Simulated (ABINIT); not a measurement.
In2Te3: band-structure run

System: In2Te3 (Imm2, 5 atoms in the cell).
Method: Kohn-Sham DFT of a periodic cell, r2SCAN, JTH PAW PBE v2.0 (ABINIT 10.8.3).

The structure derives from a Materials Project entry. The run did not end well.

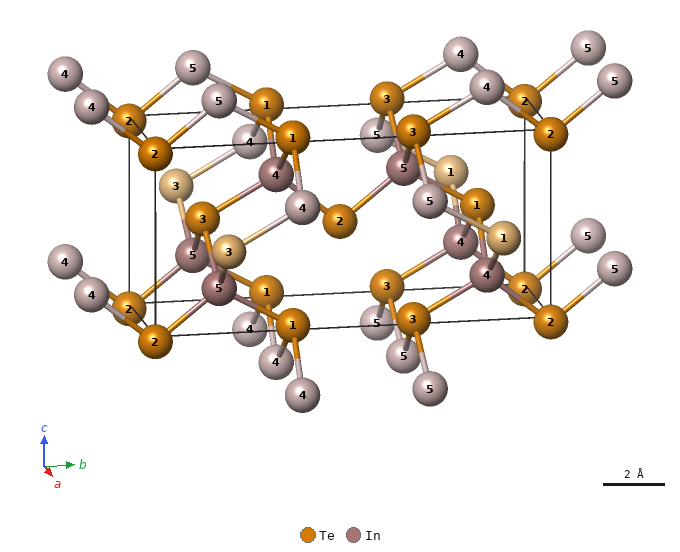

*The input geometry (ball-and-stick view of the cell 2 times as large as that of the calculation, set on its symmetry axes, seen slightly off an axis; neighbours outside the cell are drawn fainter; atoms are numbered from 1 in the order of the input). An atom can appear more than once, as a periodic image.*

Input:
```
ndtset 2

pp_dirpath "./"
pseudos "Te.GGA_PBE-JTH.xml, In.GGA_PBE-JTH.xml"

acell 14.6842807079 14.6842807079 14.6842807079
rprim
    -0.2878922254     0.8630988040     0.4149439976
     0.2878922254    -0.8630988040     0.4149439976
     0.2878922254     0.8630988040    -0.4149439976
ntypat 2
znucl 52 49
natom 5
typat 1 1 1 2 2
xred
     0.3709840000     0.0234335000     0.3475505000
     0.9731835000     0.9731835000     0.0000000000
     0.6758830000     0.0234335000     0.6524495000
     0.0787470000     0.2400540000     0.8386930000
     0.4013610000     0.2400540000     0.1613070000
chkprim 0
chksymtnons 0
tolsym 1.0e-6

ecut 26.0
pawecutdg 48.0

ixc -497498
usekden 1
pawxcdev 0

occopt 3
tsmear 0.05 eV

nstep 100

iomode 3
prtwf 0
prteig 0
prtebands 0
prtden1 1
prtkden1 1
prtvha1 1
prtvclmb1 1
prtpot1 1

kptopt1 1
ngkpt1 5 5 5
nshiftk1 1
shiftk1 0.0 0.0 0.0
nband1 27
tolvrs1 1.0e-7

iscf2 -2
getden2 1
getkden2 1
nband2 33
nbdbuf2 4
tolwfr2 1.0e-11
kptopt2 -11
ndivsm2 8
prteig2 1
kptbounds2
     0.0000000000     0.0000000000     0.0000000000
     0.2778149864    -0.2778149864    -0.2778149864
     0.4700322703    -0.0855977026    -0.4700322703
     0.5000000000     0.0000000000    -0.5000000000
     0.7500000000    -0.2500000000    -0.2500000000
     0.5000000000    -0.5000000000     0.0000000000
     0.7221850136    -0.7221850136     0.2778149864
     0.5000000000    -0.5000000000     0.5000000000
     0.0000000000     0.0000000000     0.0000000000
     0.3077827161     0.3077827161    -0.3077827161
     0.5000000000     0.0000000000     0.0000000000
     0.7500000000    -0.2500000000    -0.2500000000
```

Hardware: 4 threads of Arm Neoverse V2, 24 GiB of memory available, shared host.

Run as:
```bash
mpirun --bind-to none -np 4 abinit run.abi > log 2>&1
```

Output:
```
.Version 10.8.3 of ABINIT
 DATASET    1 : space group Im m 2 (# 44); Bravais oI (body-center ortho.)
================================================================================
 Values of the parameters that define the memory need for DATASET  1.
     intxc =       0    ionmov =       0      iscf =      17    lmnmax =      18
     lnmax =       6     mgfft =      72  mpssoang =       3    mqgrid =    3426
     natom =       5  nloc_mem =       2    nspden =       1   nspinor =       1
    nsppol =       1      nsym =       4    n1xccc =       1    ntypat =       2
    occopt =       3   xclevel =       2
       mpw =        8306          nfft =      373248          nkpt =          27
Pmy_natom=         2
 PAW method is used; the additional fine FFT grid is defined by:
   mgfftf=        96    nfftf =    884736
================================================================================
================================================================================

 DATASET    2 : space group Im m 2 (# 44); Bravais oI (body-center ortho.)
================================================================================
 Values of the parameters that define the memory need for DATASET  2.
     intxc =       0    ionmov =       0      iscf =      -2    lmnmax =      18
     lnmax =       6     mgfft =      72  mpssoang =       3    mqgrid =    3426
     natom =       5  nloc_mem =       2    nspden =       1   nspinor =       1
    nsppol =       1      nsym =       4    n1xccc =       1    ntypat =       2
    occopt =       3   xclevel =       2
       mpw =        8306          nfft =      373248          nkpt =         287
Pmy_natom=         2
 PAW method is used; the additional fine FFT grid is defined by:
   mgfftf=        96    nfftf =    884736
================================================================================
================================================================================

--------------------------------------------------------------------------------
------------- Echo of variables that govern the present computation ------------
--------------------------------------------------------------------------------
 -outvars: echo values of preprocessed input variables --------
            acell      1.4684280708E+01  1.4684280708E+01  1.4684280708E+01 Bohr
              amu      1.27600000E+02  1.14820000E+02
          chkprim           0
      chksymtnons           0
             ecut      2.60000000E+01 Hartree
           getden1          0
           getden2          1
          getkden1          0
          getkden2          1
             iscf1         17
             iscf2         -2
                       outvar_i_n : Printing only first  50 k-points.
              ixc     -497498
           jdtset        1    2
                       outvar_i_n : Printing only first  50 k-points.
           kptopt1          1
           kptopt2        -11
         kptrlatt        5    0    0      0    5    0      0    0    5
          kptrlen1     4.22749025E+01
          kptrlen2     3.00000000E+01
            natom           5
            nband1         27
            nband2         33
           nbdbuf1          0
           nbdbuf2          4
           ndtset           2
           ndivsm1          0
           ndivsm2          8
            ngfft          72      72      72
          ngfftdg          96      96      96
             nkpt1         27
             nkpt2        287
            nstep         100
             nsym           4
           ntypat           2
           occopt           3
        pawecutdg      4.80000000E+01 Hartree
         pawxcdev           0
        prtebands           0
           prteig1          0
           prteig2          1
          prtkden           1
           prtpot1          1
           prtpot2          0
         prtvclmb1          1
         prtvclmb2          0
           prtvha1          1
           prtvha2          0
            prtwf           0
            rprim     -2.8789222540E-01  8.6309880400E-01  4.1494399760E-01
                       2.8789222540E-01 -8.6309880400E-01  4.1494399760E-01
                       2.8789222540E-01  8.6309880400E-01 -4.1494399760E-01
           shiftk1     0.00000000E+00  0.00000000E+00  0.00000000E+00
           shiftk2     5.00000000E-01  5.00000000E-01  5.00000000E-01
          spgroup          44
           tolsym      1.00000000E-06
           tolvrs1     1.00000000E-07
           tolvrs2     0.00000000E+00
           tolwfr1     0.00000000E+00
           tolwfr2     1.00000000E-11
           tsmear      1.83746611E-03 Hartree
            typat      1  1  1  2  2
          usekden           1
           useylm           1
                       outvars : Printing only first  50 k-points.
           xangst     -5.0745513332E-17  4.6618923281E+00  1.5111600094E-01
                       5.4360438105E-16 -9.0295619258E-16  6.2757846119E+00
                      -6.6755431319E-17  8.7516758529E+00  1.5111600094E-01
                       2.2370914988E+00  4.5430816479E+00 -1.6763180908E+00
                      -9.4312325991E-17  2.1637024426E+00  1.5480402198E+00
            xcart     -9.5895122316E-17  8.8096997285E+00  2.8556785502E-01
                       1.0272634010E-15 -1.7063399077E-15  1.1859514142E+01
                      -1.2614948261E-16  1.6538270505E+01  2.8556785502E-01
                       4.2274902514E+00  8.5851800822E+00 -3.1677820915E+00
                      -1.7822446642E-16  4.0888050344E+00  2.9253720473E+00
             xred      3.7098400000E-01  2.3433500000E-02  3.4755050000E-01
                       9.7318350000E-01  9.7318350000E-01  3.8269192065E-17
                       6.7588300000E-01  2.3433500000E-02  6.5244950000E-01
                       7.8747000000E-02  2.4005400000E-01  8.3869300000E-01
                       4.0136100000E-01  2.4005400000E-01  1.6130700000E-01
            znucl       52.00000   49.00000

================================================================================

 chkinp: Checking input parameters for consistency, jdtset=   1.

 chkinp: Checking input parameters for consistency, jdtset=   2.

================================================================================
== DATASET  1 ==================================================================

--- !DatasetInfo
iteration_state: {dtset: 1, }
dimensions: {natom: 5, nkpt: 27, mband: 27, nsppol: 1, nspinor: 1, nspden: 1, mpw: 8306, }
cutoff_energies: {ecut:  26.0, pawecutdg:  48.0, }
electrons: {nelect:   4.40000000E+01, charge:   0.00000000E+00, occopt:   3.00000000E+00, tsmear:   1.83746611E-03, }
meta: {optdriver: 0, ionmov: 0, optcell: 0, iscf: 17, paral_kgb: 0, }
...

 Real(R)+Recip(G) space primitive vectors, cartesian coordinates (Bohr,Bohr^-1):
 R(1)= -4.2274903 12.6739851  6.0931541  G(1)=  0.0000000  0.0394509  0.0820593
 R(2)=  4.2274903-12.6739851  6.0931541  G(2)=  0.1182735  0.0000000  0.0820593
 R(3)=  4.2274903 12.6739851 -6.0931541  G(3)=  0.1182735  0.0394509  0.0000000
 Unit cell volume ucvol=  1.3058640E+03 bohr^3
 Angles (23,13,12)=  1.46536383E+02  6.06673651E+01  1.30968420E+02 degrees

 Coarse grid specifications (used for wave-functions):

 getcut: wavevector=  0.0000  0.0000  0.0000  ngfft=  72  72  72
         ecut(hartree)=     26.000   => boxcut(ratio)=   2.13636

 Fine grid specifications (used for densities):

 getcut: wavevector=  0.0000  0.0000  0.0000  ngfft=  96  96  96
         ecut(hartree)=     48.000   => boxcut(ratio)=   2.09639

--- Pseudopotential description ------------------------------------------------
- pspini: atom type   1  psp file is ./Te.GGA_PBE-JTH.xml
 Pseudopotential format is: paw10
 basis_size (lnmax)=  4 (lmn_size=  8), orbitals=   0   0   1   1
 Spheres core radius: rc_sph= 2.31107438
 Shapefunction is SIN type: shapef(r)=[sin(pi*r/rshp)/(pi*r/rshp)]**2
 Radius for shape functions =  2.10488624
 Compensation charge density is not taken into account in XC energy/potential

- pspini: atom type   2  psp file is ./In.GGA_PBE-JTH.xml
 Pseudopotential format is: paw10
 basis_size (lnmax)=  6 (lmn_size= 18), orbitals=   0   0   1   1   2   2
 Spheres core radius: rc_sph= 2.50644782
 Shapefunction is BESSEL type: shapef(r,l)=aa(1,l)*jl(q(1,l)*r)+aa(2,l)*jl(q(2,l)*r)
 Radius for shape functions =  1.40569481
 Compensation charge density is not taken into account in XC energy/potential

   1.67986685E+04                                ecore*ucvol(ha*bohr**3)
--------------------------------------------------------------------------------

================================================================================

--- !BeginCycle
iteration_state: {dtset: 1, }
solver: {iscf: 17, nstep: 100, nline: 4, wfoptalg: 10, }
tolerances: {tolvrs: 1.00E-07, }
...

     iter   Etot(hartree)      deltaE(h)  residm     nres2
 ETOT  1  -34.984495095563    -3.498E+01 1.297E-01 1.022E+01
 ETOT  2  -34.820162311547     1.643E-01 4.188E-02 8.381E+00
 ETOT  3  -34.817109322055     3.053E-03 6.576E-03 3.256E+00
 ETOT  4  -34.816127132094     9.822E-04 1.630E-03 9.091E-02
 ETOT  5  -34.816248334964    -1.212E-04 1.769E-03 1.459E-02
 ETOT  6  -34.816262117154    -1.378E-05 8.018E-04 3.676E-03
 ETOT  7  -34.816262015075     1.021E-07 5.874E-04 6.012E-04
 ETOT  8  -34.816262014965     1.094E-10 2.183E-04 6.413E-05
 ETOT  9  -34.816262048969    -3.400E-08 1.293E-04 5.622E-06
 ETOT 10  -34.816262052960    -3.991E-09 5.054E-05 1.110E-06
 ETOT 11  -34.816262053308    -3.479E-10 4.689E-05 1.385E-07
 ETOT 12  -34.816262053346    -3.847E-11 1.794E-05 1.266E-08

 At SCF step   12       nres2   =  1.27E-08 < tolvrs=  1.00E-07 =>converged.

Result for kinetic energy density :

--------------------------------------------------------------------------------
 Total kinetic energy density [Ha/Bohr^3]
)     Maximum=    1.0954E+00  at reduced coord.    0.0938    0.2813    0.8229
)     Minimum=    4.7600E-04  at reduced coord.    0.5313    0.5313    0.0000
   Integrated=    3.5119E+01
--------------------------------------------------------------------------------

 Cartesian components of stress tensor (hartree/bohr^3)
  sigma(1 1)=  3.89239040E-05  sigma(3 2)=  0.00000000E+00
  sigma(2 2)=  4.29495975E-05  sigma(3 1)=  0.00000000E+00
  sigma(3 3)=  4.37013304E-05  sigma(2 1)=  0.00000000E+00

--- !ResultsGS
iteration_state: {dtset: 1, }
comment   : Summary of ground state results
lattice_vectors:
- [ -4.2274903,  12.6739851,   6.0931541, ]
- [  4.2274903, -12.6739851,   6.0931541, ]
- [  4.2274903,  12.6739851,  -6.0931541, ]
lattice_lengths: [  14.68428,   14.68428,   14.68428, ]
lattice_angles: [146.536,  60.667, 130.968, ] # degrees, (23, 13, 12)
lattice_volume:   1.3058640E+03
convergence: {deltae: -3.847E-11, res2:  1.266E-08, residm:  1.794E-05, diffor: null, }
etotal    :  -3.48162621E+01
entropy   :   0.00000000E+00
fermie    :  -1.14779102E-01
cartesian_stress_tensor: # hartree/bohr^3
- [  3.89239040E-05,   0.00000000E+00,   0.00000000E+00, ]
- [  0.00000000E+00,   4.29495975E-05,   0.00000000E+00, ]
- [  0.00000000E+00,   0.00000000E+00,   4.37013304E-05, ]
pressure_GPa:  -1.2315E+00
xred      :
- [  3.7098E-01,   2.3433E-02,   3.4755E-01, Te]
- [  9.7318E-01,   9.7318E-01,   3.8269E-17, Te]
- [  6.7588E-01,   2.3433E-02,   6.5245E-01, Te]
- [  7.8747E-02,   2.4005E-01,   8.3869E-01, In]
- [  4.0136E-01,   2.4005E-01,   1.6131E-01, In]
cartesian_forces: # hartree/bohr
- [  1.78005254E-19,  -2.20388164E-03,  -1.13500317E-03, ]
- [ -1.41130311E-19,   5.64903962E-21,   2.91548895E-03, ]
- [ -2.31529514E-19,   2.20388164E-03,  -1.13500317E-03, ]
- [ -3.15379702E-20,   9.53217260E-04,  -3.22741304E-04, ]
- [  2.26192541E-19,  -9.53217260E-04,  -3.22741304E-04, ]
force_length_stats: {min:   1.00637224E-03, max:   2.91548895E-03, mean:   1.97723745E-03, }
...

 Integrated electronic density in atomic spheres:
 ------------------------------------------------
 Atom  Sphere_radius  Integrated_density
    1        2.31107          3.11580781
    2        2.31107          3.12035135
    3        2.31107          3.11580781
    4        2.50645         11.08807103
    5        2.50645         11.08807103

================================================================================

 ----iterations are completed or convergence reached----

 Mean square residual over all n,k,spin=   10.602E-08; max=  17.936E-06
 reduced coordinates (array xred) for    5 atoms
       0.370984000000      0.023433500000      0.347550500000
       0.973183500000      0.973183500000      0.000000000000
       0.675883000000      0.023433500000      0.652449500000
       0.078747000000      0.240054000000      0.838693000000
       0.401361000000      0.240054000000      0.161307000000
 rms dE/dt=  2.1313E-02; max dE/dt=  3.4741E-02; dE/dt below (all hartree)
    1       0.034741120104     -0.021122805990      0.021122805990
    2      -0.017871115738     -0.017871115738      0.017871115738
    3      -0.021122805990      0.034741120104     -0.034741120104
    4      -0.010221141052      0.013940981682     -0.013940981682
    5       0.013940981682     -0.010221141052      0.010221141052

 cartesian coordinates (angstrom) at end:
    1     -0.00000000000000     4.66189232807160     0.15111600094259
    2      0.00000000000000    -0.00000000000000     6.27578461191511
    3     -0.00000000000000     8.75167585287363     0.15111600094259
    4      2.23709149883549     4.54308164790888    -1.67631809081112
    5     -0.00000000000000     2.16370244256373     1.54804021978247

 cartesian forces (hartree/bohr) at end:
    1      0.00000000000000    -0.00220388163549    -0.00113500316890
    2     -0.00000000000000     0.00000000000000     0.00291548894625
    3     -0.00000000000000     0.00220388163549    -0.00113500316890
    4     -0.00000000000000     0.00095321726009    -0.00032274130423
    5      0.00000000000000    -0.00095321726009    -0.00032274130423
 frms,max,avg= 1.2333234E-03 2.9154889E-03   0.000E+00  0.000E+00  1.749E-05 h/b

 cartesian forces (eV/Angstrom) at end:
    1      0.00000000000000    -0.11332815024693    -0.05836420957648
    2     -0.00000000000000     0.00000000000000     0.14992046942245
    3     -0.00000000000000     0.11332815024693    -0.05836420957648
    4     -0.00000000000000     0.04901640230113    -0.01659602513474
    5      0.00000000000000    -0.04901640230113    -0.01659602513474
 frms,max,avg= 6.3420039E-02 1.4992047E-01   0.000E+00  0.000E+00  8.996E-04 e/A
 length scales= 14.684280707900 14.684280707900 14.684280707900 bohr
              =  7.770586703852  7.770586703852  7.770586703852 angstroms
 Fermi (or HOMO) energy (hartree) =  -0.11478   Average Vxc (hartree)=  -0.32285
 Eigenvalues (hartree) for nkpt=  27  k points:
 kpt#   1, nband= 27, wtk=  0.00800, kpt=  0.0000  0.0000  0.0000 (reduced coord)
  -0.69450   -0.69433   -0.69191   -0.69167   -0.69165   -0.69111   -0.68946   -0.68936
  -0.68858   -0.68853   -0.57570   -0.53635   -0.51173   -0.35026   -0.29014   -0.26451
  -0.24709   -0.21138   -0.19088   -0.15334   -0.15282   -0.12651   -0.10808   -0.05247
  -0.00969    0.01516    0.01661
      occupation numbers for kpt#   1
   2.00000    2.00000    2.00000    2.00000    2.00000    2.00000    2.00000    2.00000
   2.00000    2.00000    2.00000    2.00000    2.00000    2.00000    2.00000    2.00000
   2.00000    2.00000    2.00000    2.00000    2.00000    1.99663    0.05074    0.00000
   0.00000    0.00000    0.00000
 prteigrs : prtvol=0 or 1, do not print more k-points.

--- !EnergyTerms
iteration_state     : {dtset: 1, }
comment             : Components of total free energy in Hartree
kinetic             :  3.51186128922718E+01
hartree             :  5.90275173227181E+01
xc                  : -2.61460495624184E+01
Ewald energy        : -8.69721010812767E+01
psp_core            :  1.28640256067210E+01
local_psp           : -1.52510534014344E+02
PAW spherical_terms :  1.23802263130665E+02
internal            : -3.48162657056629E+01
'-kT*entropy'       : -8.75450073846710E-06
total_energy        : -3.48162744601636E+01
total_energy_eV     : -9.47399091981596E+02
...

--- !EnergyTermsDC
iteration_state     : {dtset: 1, }
comment             : '"Double-counting" decomposition of free energy'
band_energy         : -2.12447714392837E+01
Ewald energy        : -8.69721010812767E+01
psp_core            :  1.28640256067210E+01
xc_dc               : -6.65023670177053E+01
PAW spherical_terms :  1.27038960632699E+02
internal            : -3.48162532988453E+01
'-kT*entropy'       : -8.75450073846710E-06
total_energy_dc     : -3.48162620533461E+01
total_energy_dc_eV  : -9.47398754374891E+02
...

--- !EnergyTermsWithPAWCore
iteration_state     : {dtset: 1, }
comment             : 'Components of total free energy, including PAW core contributions'
Total energy        : -3.21499980247652E+04
Total energy DC     : -3.21499980123584E+04
Total energy (eV)   : -8.74846014059412E+05
Total energy DC (eV): -8.74846013721805E+05
...

 Cartesian components of stress tensor (hartree/bohr^3)
  sigma(1 1)=  3.89239040E-05  sigma(3 2)=  0.00000000E+00
  sigma(2 2)=  4.29495975E-05  sigma(3 1)=  0.00000000E+00
  sigma(3 3)=  4.37013304E-05  sigma(2 1)=  0.00000000E+00

-Cartesian components of stress tensor (GPa)         [Pressure= -1.2315E+00 GPa]
- sigma(1 1)=  1.14518079E+00  sigma(3 2)=  0.00000000E+00
- sigma(2 2)=  1.26362078E+00  sigma(3 1)=  0.00000000E+00
- sigma(3 3)=  1.28573753E+00  sigma(2 1)=  0.00000000E+00

================================================================================
== DATASET  2 ==================================================================

--- !DatasetInfo
iteration_state: {dtset: 2, }
dimensions: {natom: 5, nkpt: 287, mband: 33, nsppol: 1, nspinor: 1, nspden: 1, mpw: 8306, }
cutoff_energies: {ecut:  26.0, pawecutdg:  48.0, }
electrons: {nelect:   4.40000000E+01, charge:   0.00000000E+00, occopt:   3.00000000E+00, tsmear:   1.83746611E-03, }
meta: {optdriver: 0, ionmov: 0, optcell: 0, iscf: -2, paral_kgb: 0, }
...

 mkfilename : getden/=0, take file _DEN from output of DATASET   1.

 mkfilename : getkden/=0, take file _KDEN from output of DATASET   1.

 Real(R)+Recip(G) space primitive vectors, cartesian coordinates (Bohr,Bohr^-1):
 R(1)= -4.2274903 12.6739851  6.0931541  G(1)=  0.0000000  0.0394509  0.0820593
 R(2)=  4.2274903-12.6739851  6.0931541  G(2)=  0.1182735  0.0000000  0.0820593
 R(3)=  4.2274903 12.6739851 -6.0931541  G(3)=  0.1182735  0.0394509  0.0000000
 Unit cell volume ucvol=  1.3058640E+03 bohr^3
 Angles (23,13,12)=  1.46536383E+02  6.06673651E+01  1.30968420E+02 degrees

 Coarse grid specifications (used for wave-functions):

 getcut: wavevector=  0.0000  0.0000  0.0000  ngfft=  72  72  72
         ecut(hartree)=     26.000   => boxcut(ratio)=   2.13636

 Fine grid specifications (used for densities):

 getcut: wavevector=  0.0000  0.0000  0.0000  ngfft=  96  96  96
         ecut(hartree)=     48.000   => boxcut(ratio)=   2.09639
--------------------------------------------------------------------------------

================================================================================
```

What the run reported:

| quantity | value |
| --- | --- |
| outcome | stopped at the time limit |
| space group (tolerance 0.01 Å) | Imm2 (44) |
| electrons treated | 44 |
| free energy | −947.3988 eV |
| Fermi energy | −3.123 eV |
| gap on the k-point mesh | 0.44 eV |
| pressure | −1.23 GPa |
| largest force (length of the vector) | 0.150 eV/Å |
| wall time | 39 min |
| peak memory | 0.36 GiB |

What went wrong:

The run was cut off by its time limit, so the output is incomplete.
